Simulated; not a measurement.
Al₂Pt

The calculation's input:

```
crystal:
  lattice:
    - [0.0, -2.8409246295, 0.0]
    - [2.8409246295, 0.0, 0.0]
    - [-1.4204623148, 1.4204623148, 6.0265112111]
  atoms:
    - { symbol: Al, position: [0.0, 0.0, 0.0] }
    - { symbol: Al, position: [0.6666666667, 0.6666666667, 0.3333333333] }
    - { symbol: Pt, position: [0.3333333333, 0.3333333333, 0.6666666667] }
basis:
  ecutwfc: 420
kpoints:
  mp_grid: { grid: [12, 12, 12] }
hamiltonian:
  xc: pbe
scf:
  occupations: { method: gaussian, width: 0.1 }
output:
  forces: true
  stress: true
  eigenvalues: true
  populations: true
  write_density: true
  write_potential: true
  elf: true
  volumetric_format: npy
relax:
  adjacent_minimum: "off"
  f_tol: 0.01
  max_steps: 45
  cell: { stress_tol: 0.05 }
```

Run with:

```sh
dft run input.yaml --threads 2 --pin off --max-ram 5120MiB --backend cpu --events-out ev --progress --plain --runs-dir out
```

Below, planes, directions and counts refer to the conventional cell (a = 2.85 Å, b = 2.85 Å, c = 11.27 Å, α = 90.00°, β = 90.00°, γ = 90.00°).

The fields are those of the relaxed geometry.

Space group I4/mmm.

All numbers below come from an electronic-structure code, DFT PBE, scalar-relativistic, plane waves, PAW.

The density is the valence pseudo-density of a PAW calculation; it isn't the true density close to the nuclei.

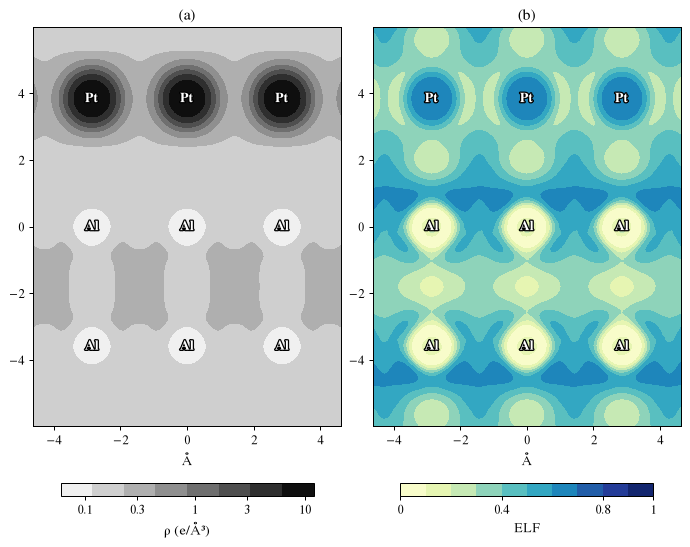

Figure 1. (a) valence electron density; (b) electron localisation function on the (100) plane of the conventional cell.

Describe what can be read from this map.

- The plane passes through Al and Pt nuclei.
- Al–Al (2.85 Å): ρ is about 0.19 e/Å³ halfway; the ELF is about 0.50 at the midpoint.
- Pt–Pt (2.85 Å): ρ at the midpoint is about 0.35 e/Å³; the ELF is about 0.30 at the midpoint: no localised pair shows between them.
- Between the atoms the lowest density in this plane is 0.13 e/Å³.
- The features right at Pt lie inside the PAW spheres, where the map follows smoothed inner orbitals and isn't to be read closely.

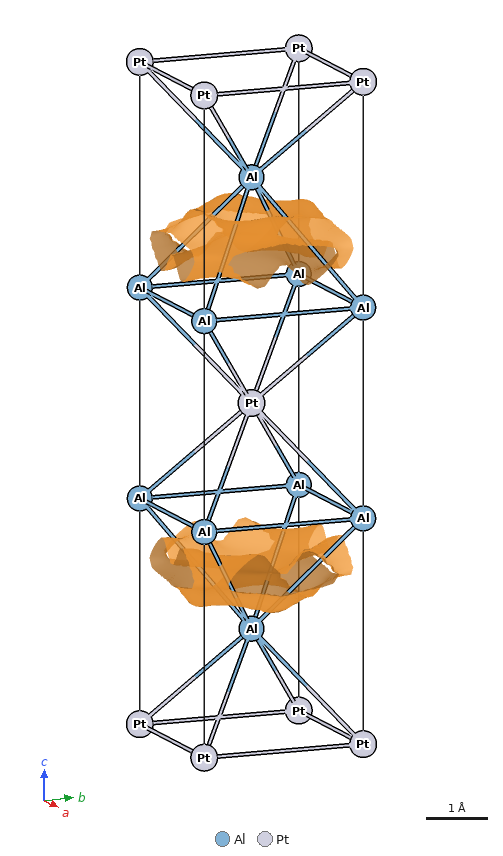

Figure 2. Isosurface of the ELF at 0.6 (orange), seen slightly off an axis. Only the valence region is drawn (cores and ρ < 0.01 e/Å³ removed). Sticks mark near contacts.

Describe the localisation domains.

The ELF exceeds this value in sheets that run through the cell in two directions, counted in one cell of 6 atoms. Regions shared between cells count once.


Al–Pt (2.70 Å): the ELF is about 0.40 at the midpoint.

Metal or insulator at this level of theory?

It has no gap at the Fermi level in this calculation.

The PBE cell relaxation behind this (3 atoms in its input) took 14 s on 2 threads of Intel Xeon Platinum 8488C (Sapphire Rapids), with a peak memory of 0.48 GiB. The host was shared with other jobs. The program was a development build.
